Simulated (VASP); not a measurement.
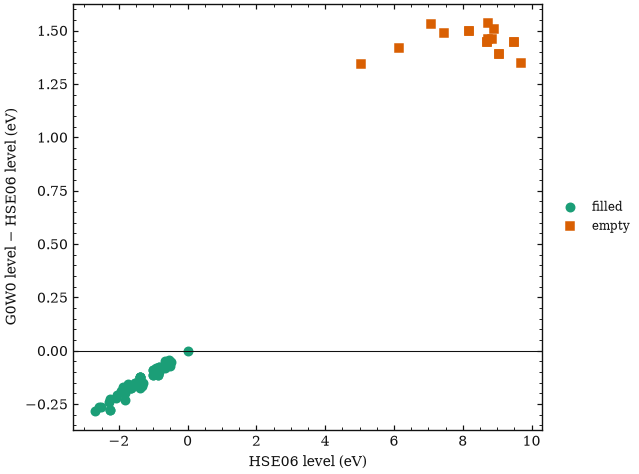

Change of each level from HSE06 to G0W0 against its HSE06 energy, both sets counted from their own valence top.

System: MgO, space group P6_3/mmc, 4 atoms in the cell; a = 3.486 Å, c = 4.178 Å (hexagonal axes). Starting point: HSE06, VASP PAW PBE potentials, release 64 (Mg_GW, O_GW), no spin polarisation, no spin-orbit coupling, 4×4×4 k mesh, 450 eV cutoff, Gaussian smearing of 0.01 eV (VASP 6.6.1). Many-body step: G0W0 with GW iterations 1, cutoff of the response function 110 eV, frequency points 50 and empty bands 115.

By how much does the gap open?

Answer. Over the k points that were corrected, the smallest gap goes from 5.05 eV in HSE06 (direct at Γ) to 6.40 eV in G0W0 (direct at Γ), a change of +1.35 eV (+27 %).

What are the quasiparticle weights at the band edges?

Answer. The quasiparticle weight (renormalisation factor) lies between 0.80 and 0.87 for the top filled and first empty levels.

Is the valence band stretched or squeezed?

Answer. Down to 2.7 eV under the top, the filled levels drop by about 0.11 eV more for each eV of depth, so the valence band is stretched by about 11 %.

| k point | HSE06 direct gap (eV) | G0W0 direct gap (eV) |
| --- | --- | --- |
| Γ | 5.05 | 6.40 |
| M | 9.27 | 10.78 |
| A | 9.57 | 11.20 |

The k mesh is coarse (spacing up to 0.52 Å⁻¹), so the values aren't converged, least of all with exact exchange. Bands, screening cutoff and mesh are small and nothing is extrapolated, so the quasiparticle values aren't converged. The PAW data sets were made with another functional. The usual form of MgO is rocksalt. The cell was derived from a database entry in an earlier step, so it needn't be the measured one.

The VASP run behind this (4 atoms in its input) took 15 min of wall time on one MPI rank of Intel Xeon Platinum 8488C (Sapphire Rapids). Command: `mpirun -np 1 vasp_std > vasp.out`. The host was shared with other jobs.
